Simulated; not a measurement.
The calculation's input:

```
crystal:
  lattice:
    - [-2.203196, 2.203196, 4.310613]
    - [2.203196, -2.203196, 4.310613]
    - [2.203196, 2.203196, -4.310613]
  atoms:
    - { symbol: Ta, position: [0.0, 0.5, 0.5] }
    - { symbol: Ta, position: [0.26382, 0.26382, 0.0] }
    - { symbol: Ta, position: [0.5, 0.0, 0.5] }
    - { symbol: Ta, position: [0.73618, 0.73618, 0.0] }
    - { symbol: "N", position: [0.75, 0.25, 0.5] }
    - { symbol: "N", position: [0.0, 0.0, 0.0] }
    - { symbol: "N", position: [0.25, 0.75, 0.5] }
basis:
  ecutwfc: 420
kpoints:
  mp_grid: { grid: [12, 12, 12] }
hamiltonian:
  xc: pbesol
scf:
  occupations: { method: gaussian, width: 0.1 }
output:
  forces: true
  stress: true
  eigenvalues: true
  populations: true
  write_density: true
  write_potential: true
  elf: true
  volumetric_format: npy
```

Run with:

```sh
dft run input.yaml --threads 2 --pin off --max-ram 5120MiB --backend cpu --events-out ev --progress --plain --runs-dir out
```

Below, planes, directions and counts refer to the conventional cell (a = 4.41 Å, b = 4.41 Å, c = 8.62 Å, α = 90.00°, β = 90.00°, γ = 90.00°).

Space group I4/mmm; a cell that goes back to a database of computed crystals (as listed there, or changed since), not necessarily the ambient phase; computed pressure about −10 GPa in this cell; computed without spin polarisation.

All numbers below come from DFT PBEsol, scalar-relativistic, plane waves, PAW.

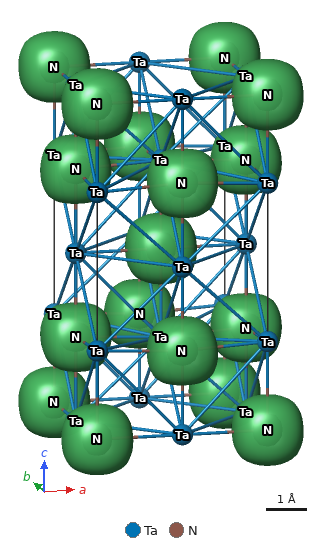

Ta$_{4}$N$_{3}$. Isosurface of the electron localisation function at 0.6 (green), seen slightly off an axis. Core shells and regions of very low density are left out. Sticks mark near contacts.

In a PAW calculation such maps are meaningful between the atoms, not at the nuclei.

> What do the ELF domains correspond to?

The ELF exceeds this value in six regions wrapped around N (the valence shell of each), counted in one cell of 14 atoms. Regions shared between cells count once.

Values along some short contacts:
Ta–N (2.16 Å): the ELF peaks at about 0.80 in the valence shell of N, 0.6 Å from its nucleus, and is about 0.15 at the midpoint (no localised pair shows between them). Ta–Ta (3.00 Å): the ELF is about 0.35 at the midpoint.

> Does the calculation make it a metal, or give it a gap?

It has no gap at the Fermi level in this calculation; for some compounds with open d or f shells that is a failure of the functional, or of the magnetic order tried, and not a property.

Time and hardware: the PBEsol single point behind this (7 atoms in its input) took 29 s on 2 threads of Arm Neoverse V2, with a peak memory of 0.64 GiB. The host was shared, so the time is rough. The program was a development build.
